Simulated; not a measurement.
A series of calculations on In$_{3}$GaN$_{4}$

### Relaxation

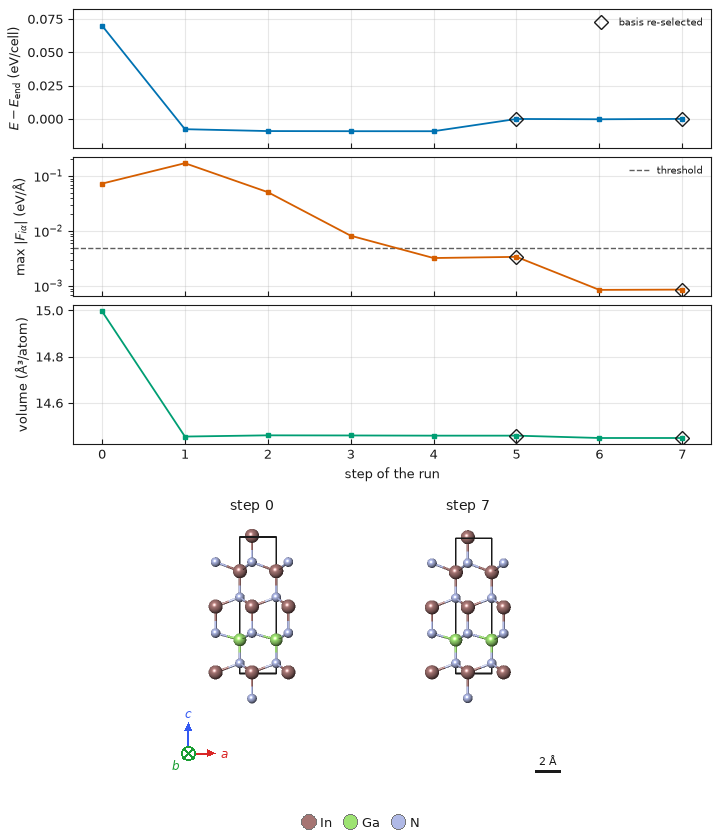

First and last geometry of a relaxation of solid In3GaN4 (set up in P3m1), with the history of the run. The picture is a ball-and-stick view of the cell of the calculation, seen along the b axis.

These are results of an electronic-structure code, DFT PBEsol, scalar-relativistic, plane waves, PAW, not measurements.

Input
```yaml
crystal:
  lattice:
    - [3.4928801625, 0.0, 0.0]
    - [-1.7464400812, 3.0249229531, 0.0]
    - [0.0, 0.0, 11.354861]
  atoms:
    - { symbol: In, position: [0.0, 0.0, 0.749555] }
    - { symbol: In, position: [0.33333333, 0.66666667, 0.00844] }
    - { symbol: In, position: [0.33333333, 0.66666667, 0.490524] }
    - { symbol: Ga, position: [0.0, 0.0, 0.246741] }
    - { symbol: "N", position: [0.0, 0.0, 0.074718] }
    - { symbol: "N", position: [0.0, 0.0, 0.5581] }
    - { symbol: "N", position: [0.33333333, 0.66666667, 0.296412] }
    - { symbol: "N", position: [0.33333333, 0.66666667, 0.816308] }
basis:
  ecutwfc: 420
kpoints:
  mp_grid: { grid: [12, 12, 4] }
hamiltonian:
  xc: pbesol
scf:
  occupations: { method: gaussian, width: 0.1 }
output:
  forces: true
  stress: true
  eigenvalues: true
  write_density: true
  write_potential: true
  elf: true
  volumetric_format: npy
relax:
  adjacent_minimum: "off"
  f_tol: 0.005
  max_steps: 80
  cell: { stress_tol: 0.05 }
```

Command:
```bash
dft run input.yaml --threads 2 --pin off --max-ram 5120MiB --backend cpu --events-out ev --progress --plain --runs-dir out
```

Question: Read the history and describe the run.

Answer: It converged. After 5 accepted moves (7 points after the start) the energy has fallen by 70.0 meV per cell of the calculation. Largest force component: 0.073 eV/Å at the start, 0.00086 eV/Å at the end. The pressure goes from −4.93 to 0.00 GPa. The SCF was repeated twice at an unchanged geometry on a basis and grid sized afresh for the cell, which shifted the energy by 9.2 meV per cell of the calculation at most. The largest move relative to the cell is that of N8, 0.009 Å along +c. By element the largest moves are N 0.009 Å, In 0.008 Å, Ga 0.002 Å. The volume changes by −3.7 %, with a = b 3.493 → 3.447 Å (−1.3 %), c 11.355 → 11.235 Å (−1.1 %). Among the contacts that change: In2–N8 2.182 → 2.152 Å, Ga4–N7 2.094 → 2.065 Å, In3–N7 2.204 → 2.177 Å, In3–N6 2.158 → 2.132 Å. The space group stays P3m1 (No. 156). The run took 2.5 min on 2 threads of Oxide Virtual Turin-like Processor (Zen 5), with other jobs on the host, peak memory 0.62 GiB.

### Relaxation

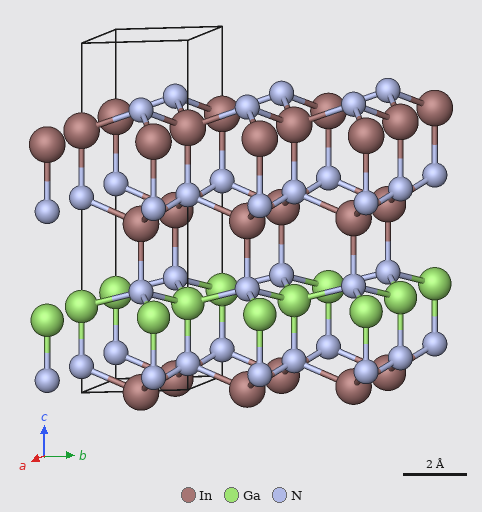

Crystalline In3GaN4 (set up in P3m1), before the relaxation. The picture is a ball-and-stick view of the cell of the calculation, repeated 2 × 3 × 1 with one cell outlined, seen slightly off an axis.

Theory: DFT r2SCAN, scalar-relativistic, plane waves, PAW.

Input
```yaml
crystal:
  lattice:
    - [3.4928801625, 0.0, 0.0]
    - [-1.7464400812, 3.0249229531, 0.0]
    - [0.0, 0.0, 11.354861]
  atoms:
    - { symbol: In, position: [0.0, 0.0, 0.749555] }
    - { symbol: In, position: [0.33333333, 0.66666667, 0.00844] }
    - { symbol: In, position: [0.33333333, 0.66666667, 0.490524] }
    - { symbol: Ga, position: [0.0, 0.0, 0.246741] }
    - { symbol: "N", position: [0.0, 0.0, 0.074718] }
    - { symbol: "N", position: [0.0, 0.0, 0.5581] }
    - { symbol: "N", position: [0.33333333, 0.66666667, 0.296412] }
    - { symbol: "N", position: [0.33333333, 0.66666667, 0.816308] }
basis:
  ecutwfc: 500
kpoints:
  mp_grid: { grid: [12, 12, 4] }
hamiltonian:
  xc: r2scan
scf:
  occupations: { method: gaussian, width: 0.01 }
output:
  forces: true
  stress: true
  eigenvalues: true
relax:
  adjacent_minimum: "off"
  f_tol: 0.005
  max_steps: 80
  cell: { stress_tol: 0.05 }
```

Run as
```bash
dft run input.yaml --threads 2 --pin off --max-ram 5120MiB --backend cpu --events-out ev --progress --plain --runs-dir out
```

Where does the relaxation end?

Answer. The energy falls by 52.5 meV per cell of the calculation in 4 accepted moves (5 points after the start). The largest force component goes from 0.16 to 0.0041 eV/Å. The pressure goes from −4.36 to 0.00 GPa. At 1 point the geometry stayed and the basis and grid were re-selected for the new cell (energy shift of 1.1 meV per cell of the calculation at most each time). The largest move relative to the cell is that of N8, 0.009 Å along +c. By element the largest moves are N 0.009 Å, In 0.007 Å, Ga 0.003 Å. The drawn cell changes as follows: a = b 3.493 → 3.455 Å (−1.1 %), c 11.355 → 11.249 Å (−0.9 %); the volume changes by −3.1 %. Near-neighbour distances that change, for instance: Ga4–N5 1.953 → 1.927 Å, Ga4–N7 2.094 → 2.071 Å, In2–N8 2.182 → 2.158 Å, In3–N6 2.158 → 2.136 Å. The space group stays P3m1 (No. 156). The run took 3.8 min on 2 threads of Oxide Virtual Turin-like Processor (Zen 5), on a shared host, peak memory 0.85 GiB.

The end point in the same view:

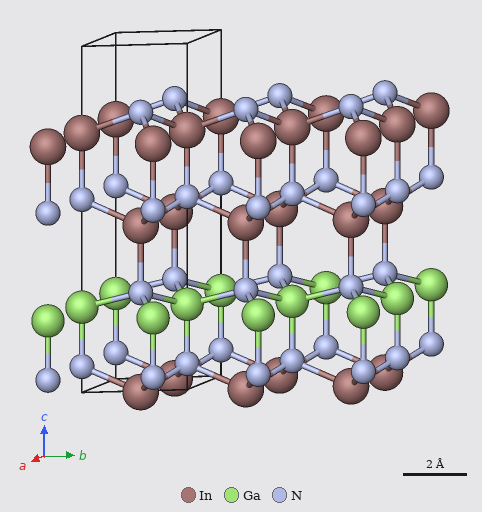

### Scan

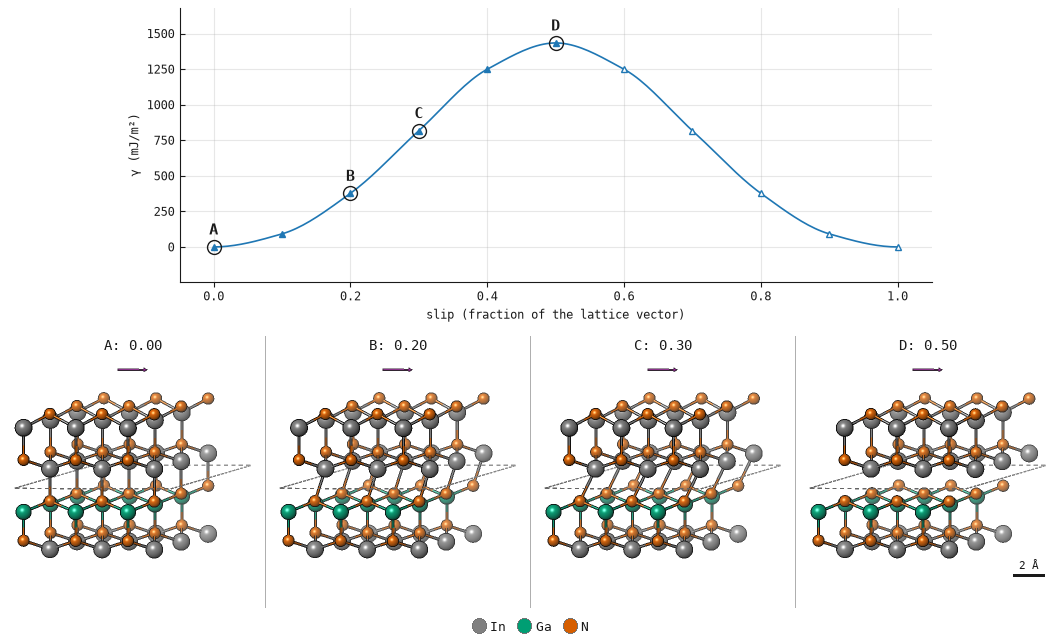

A scan of a crystal of In₃GaN₄ (P3m1): the crystal above a cut along the (0 0 1) plane of the conventional cell (between a plane of N below and one of In above, 2.18 Å apart) is slid rigidly by fractions of an in-plane lattice vector 3.45 Å long (a generalised stacking fault). One cut stands in each cell, which starts 11.2 Å high; nothing is relaxed, and the dashed outline marks the cut, the arrow on top the direction of slip. The lettered frames are marked on the plot. Hollow markers are points alike by symmetry, not computed again. A ball-and-stick model of the layers on both sides of the cut, seen from the side, nearly along the cut plane.

Level of theory: DFT PBEsol, scalar-relativistic, plane waves, PAW. Set-up: plane-wave cutoff 420 eV; k-point mesh 13 × 13 × 4; occupations gaussian; smearing width 0.15 eV; no spin polarisation. Energies (free energies at the smearing named) are counted from the relaxed crystal.

Describe the profile.

The curve starts and ends at zero, since a full lattice vector restores the crystal. Its highest computed point is 1434 mJ/m² at slip 0.50, which the unstable stacking-fault energy of this rigid path equals or slightly exceeds. No local minimum shows among the points, so there is no metastable fault on this line. The path is symmetric about half-way. Relaxation across the fault would lower the values.
